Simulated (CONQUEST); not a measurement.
**A series of single points on AlGaN2**

System: AlGaN2 (4 atoms in the cell).
Method: Kohn-Sham DFT of a periodic cell, PBEsol, PseudoDojo NC PBEsol, no spin polarisation (CONQUEST 1.3).

The 7 runs differ only in the geometry, by an even scaling of the cell at fixed fractional positions. The structure derives from a Materials Project entry.

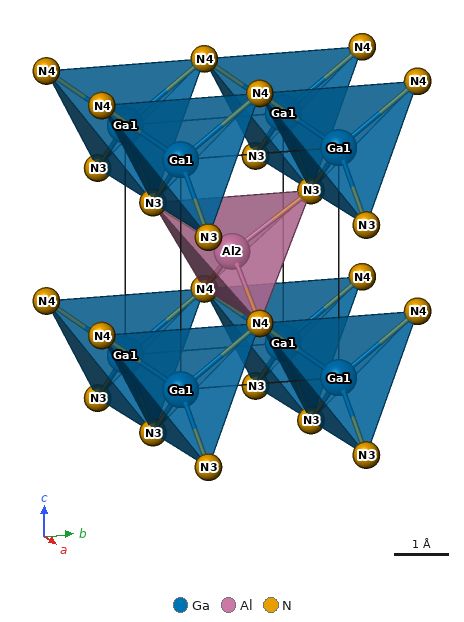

Figure 1. The structure of run 4 (polyhedral view of the cell of the calculation, seen slightly off an axis; polyhedra are completed across the faces of the cell; atoms are numbered from 1 in the order of the input).

## Input of run 4
```
IO.Title AlGaN2
IO.Coordinates coords.dat
IO.FractionalAtomicCoords T
IO.Iprint 2
IO.Iprint_init 1
General.NumberOfSpecies 3
General.PseudopotentialType hamann
AtomMove.TypeOfRun static
AtomMove.FullStress T
Grid.PointsAlongX 36
Grid.PointsAlongY 36
Grid.PointsAlongZ 48
DM.SolutionMethod diagon
Diag.MPMesh T
Diag.GammaCentred T
Diag.MPMeshX 9
Diag.MPMeshY 9
Diag.MPMeshZ 6
Diag.kT 0.00183747
minE.SCTolerance 1e-6
SC.MaxIters 100
IO.AtomChargeOutput T
%block ChemicalSpeciesLabel
1 69.720 Ga
2 26.980 Al
3 14.010 N
%endblock
```

Command:
```bash
OMP_NUM_THREADS=1 Conquest
```

Lattice vectors (Å) and fractional positions of run 4:
```
   3.140877    0.000000    0.000000
   0.000000    3.140877    0.000000
   0.000000    0.000000    4.423838
Ga  0.000000  0.000000  0.000000
Al  0.500000  0.500000  0.500000
N   0.500000  0.000000  0.738265
N   0.000000  0.500000  0.261735
```

Run 3 has the same physical settings and fractional positions; its lattice vectors (Å) are:
```
   3.119797    0.000000    0.000000
   0.000000    3.119797    0.000000
   0.000000    0.000000    4.394147
```

## Results, with one run withheld

| run | volume per atom (Å³) | free energy per atom, from the lowest run given (meV) | pressure (GPa) | gap on the mesh (eV) |
| --- | --- | --- | --- | --- |
| 1 | 10.256 | 43.70 | 17.07 | 3.36 |
| 2 | 10.474 | 23.68 | 12.41 | 3.26 |
| 3 | 10.692 | ? | ? | ? |
| 4 | 10.910 | 1.90 | 3.64 | 2.94 |
| 5 | 11.129 | 0.00 | −0.85 | 2.79 |
| 6 | 11.347 | 3.49 | −4.05 | 2.64 |
| 7 | 11.565 | 11.26 | −7.26 | 2.49 |

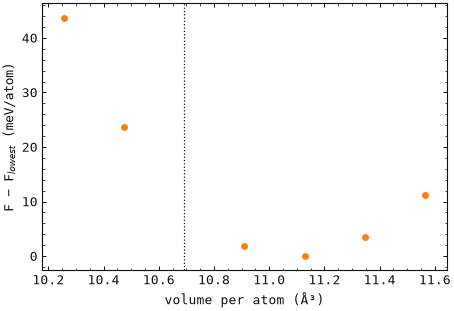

Figure 2. Free energy per atom of the runs given; the dotted line marks run 3.

What should run 3 give?

A cubic polynomial in V^(−2/3) (the Birch–Murnaghan form), fitted to the 6 runs given, misses them by at most 0.23 meV per atom. With x = V^(−2/3) − 0.20304 Å⁻², it reads F = 1.6633 + 1585.6 x + 3.7435e+05 x² − 1.2659e+06 x³ (meV per atom). At run 3 it gives 9.77 meV per atom, and the run itself gives 9.76. The slope of the fit gives a pressure −dF/dV of 7.82 GPa there, and the run prints 7.93 GPa. The two needn't agree exactly: the fit is approximate, and the printed stress carries an error of its own. The fit has its minimum at 11.102 Å³ per atom, where V d²F/dV² gives 198 GPa. Cell shape and fractional positions are held, so this is the stiffness under even scaling; the relaxed bulk modulus wasn't computed. The gap on the mesh goes, without turning, from 3.36 eV in run 1 to 2.49 eV in run 7; run 3 has 3.10 eV. These are gaps of this functional on this mesh, which can miss the band edges; they aren't the measured gap.

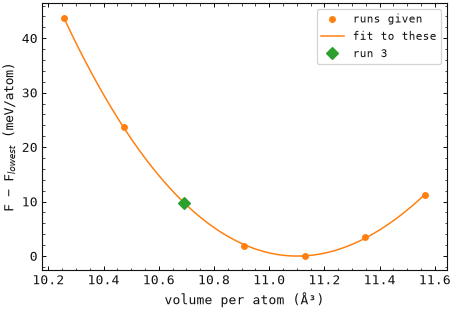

Figure 3. The fit and the withheld run.

## Some lines of the output (run 3)
```
[...]
      Using Fermi-Dirac smearing
          DFT Total Energy                 :       -99.213184548403916 Ha
          DFT Total Energy                 :       -99.420189747913781 Ha
          DFT Total Energy                 :       -99.456585560650893 Ha
          DFT Total Energy                 :       -99.456722290883974 Ha
          DFT Total Energy                 :       -99.456730018898767 Ha
          DFT Total Energy                 :       -99.456730774885756 Ha
          DFT Total Energy                 :       -99.456730782664224 Ha
          DFT Total Energy                 :       -99.456730782992437 Ha
      |* DFT total energy        =       -99.456730782992437 Ha
    force: Average pressure:      7.92818949 GPa
```

Notes: With a small basis of atomic orbitals these values can differ much from converged plane-wave results.

Time and hardware: 7 timed runs behind this (PBEsol equation of state) took 2.5 to 2.8 min of wall time each (median 2.7 min), on one thread of Intel Xeon Platinum 8488C (Sapphire Rapids). The hosts were shared with other jobs, which can slow a run.
